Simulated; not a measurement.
Consider YS.

Input

```
crystal:
  lattice:
    - [0.2418685577, 2.854386354, 2.6888987423]
    - [2.835950214, 0.0843034837, 2.8464638164]
    - [2.8112983323, 2.9872995464, 0.1089553654]
  atoms:
    - { symbol: "Y", position: [0.4965602804, 0.4981355994, 0.5042621663] }
    - { symbol: S, position: [0.0034397196, 0.0018644006, -0.0042621663] }
basis:
  ecutwfc: 420
kpoints:
  mp_grid: { grid: [10, 10, 10] }
hamiltonian:
  xc: pbe
scf:
  occupations: { method: gaussian, width: 0.15 }
output:
  forces: true
  stress: true
  eigenvalues: true
  write_density: true
  write_potential: true
  elf: true
  volumetric_format: npy
```

Launched as:

```sh
dft run input.yaml --threads 1 --pin off --max-ram 2560MiB --backend cpu --events-out ev --progress --plain --runs-dir out
```

Below, planes, directions and counts refer to the conventional cell (a = 3.64 Å, b = 3.80 Å, c = 3.93 Å, α = 62.65°, β = 65.50°, γ = 64.81°).

Space group P1; computed without spin polarisation.

Theory: DFT PBE, scalar-relativistic, plane waves, PAW.

**What can the converged valence pseudo-density and electron localisation function tell about the bonding?**

Y–S (2.69 Å): ρ at the midpoint is about 0.3 e/Å³; the ELF peaks at about 0.85 in the valence shell of S, 0.8 Å from its nucleus, and is about 0.20 at the midpoint: no shared electron pair shows on this line.
Y–S (2.74 Å): ρ at the midpoint is about 0.27 e/Å³; the ELF peaks at about 0.85 in the valence shell of S, 0.8 Å from its nucleus, and is about 0.20 at the midpoint (no shared electron pair shows on this line).
Y–S (2.89 Å): the density is about 0.2 e/Å³ at the midpoint; the ELF peaks at about 0.85 in the valence shell of S, 0.8 Å from its nucleus, and drops to about 0.10 between the two atoms; no shared electron pair shows on this line.

**Does the calculation make it a metal, or give it a gap?**

It has no gap at the Fermi level in this calculation.

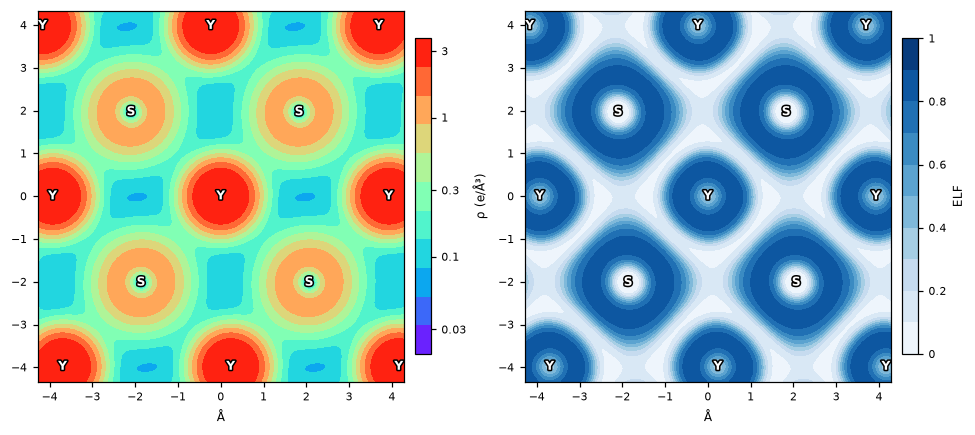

Computed valence pseudo-density and electron localisation function on the (110) plane of the conventional cell, in this order. 

Core electrons are frozen (PAW), and the valence fields are smoothed inside the atomic spheres.

Run time: the PBE single point behind this (2 atoms in its input) took 34 s on one thread of Arm Neoverse V1, with a peak memory of 0.57 GiB. The host was shared, so the time is rough. The program was a development build.
